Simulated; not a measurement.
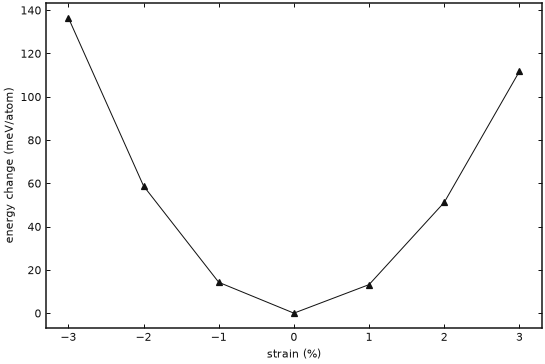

The plot gives the computed energy change against strain.

Computed with an electronic-structure code: energy, stress and cell of a relaxed crystal along a series of strains, atoms and what the cell freedom names relaxed within the symmetry; stress is positive in compression; plane waves with PAW datasets, Γ-centred k mesh; energies extrapolated to zero smearing. Level: PBE, no spin polarisation.

For which of these solids was it computed?
A. W, Im-3m (No. 229), 16.1 Å³/atom, strain kind isotropic
B. WSe₂, P6_3/mmc (No. 194), 23.9 Å³/atom, strain kind isotropic
C. BN, P6_3/mmc (No. 194), 11.4 Å³/atom, strain kind biaxial ab
D. BiTe, Fm-3m (No. 225), 34.4 Å³/atom, strain kind isotropic

Answer. A, W: energy change from 0 meV/atom to 136 meV/atom. The others give: BN, energy change from 0 meV/atom to 254 meV/atom; WSe₂, energy change from 0.00 meV/atom to 27.81 meV/atom; BiTe, energy change from 0 meV/atom to 107 meV/atom.

For BN, limits of the calculation: weakly bound, no dispersion correction.

For WSe₂, limits of the calculation: weakly bound, no dispersion correction.

Time and hardware: 28 timed runs behind this (inputs of 2 to 6 atoms) took 0.88 to 47 s of wall time each (median 17 s), on one thread of Arm Neoverse V1 or Intel Xeon 6975P-C (Granite Rapids). The hosts were shared, so the times are rough. The program was a development build.
